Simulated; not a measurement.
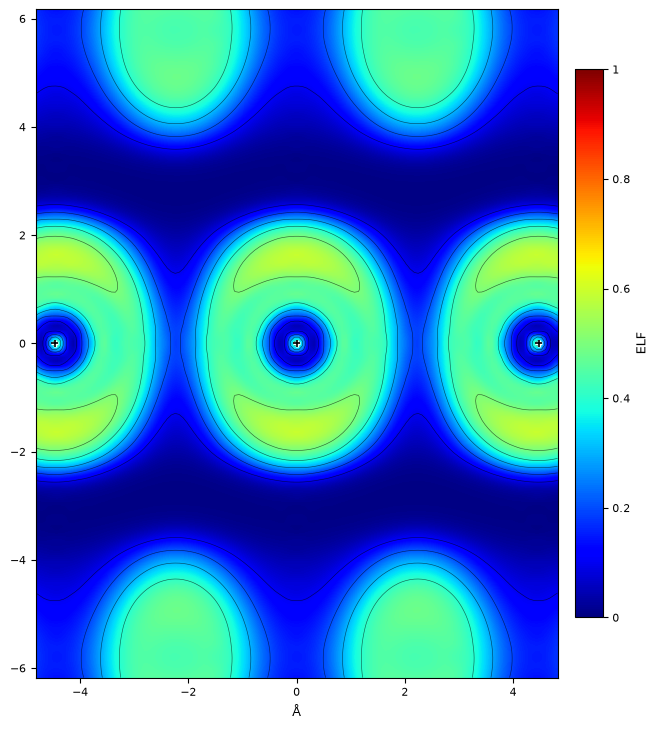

The ELF on a plane through atoms (crosses mark nuclei in the plane).

These are results of an electronic-structure code, DFT r2SCAN, scalar-relativistic, plane waves, PAW, not measurements.

Candidates:
A. In2Ag, a = 6.89 Å, b = 6.89 Å, c = 5.77 Å, α = 90.00°, β = 90.00°, γ = 90.00°. Space group I4/mcm.
B. ScCu, a = 3.30 Å, b = 3.30 Å, c = 3.30 Å, α = 90.00°, β = 90.00°, γ = 90.00°. Space group Pm-3m; changed on purpose from its base cell (equal strain along all axes, cell held, atoms relaxed: +2.0 %); computed pressure about −5 GPa in this cell; computed without spin polarisation.
C. Bi, a = 4.47 Å, b = 4.47 Å, c = 11.65 Å, α = 90.00°, β = 90.00°, γ = 120.00°. Space group P6₃/mmc; changed on purpose from its base cell (strain -0.015 along x and y, -0.015 along z, atoms carried along); computed pressure about −4 GPa in this cell.

Which candidate gave the map?

Answer. Candidate C: Bi on the (100) plane of the conventional cell, which holds Bi. Bi–Bi (4.47 Å): the ELF is about 0.20 at the midpoint (no localised pair shows between them).

Time and hardware: 3 timed runs behind this (inputs of 2 to 6 atoms) took 20 s to 3 min of wall time each, on one thread of Arm Neoverse V2. Launch command: `dft run input.yaml --threads 1 --pin off --max-ram 2560MiB --backend cpu --events-out ev --progress --plain --runs-dir out`. The hosts were shared, so the times are rough. The program was a development build.
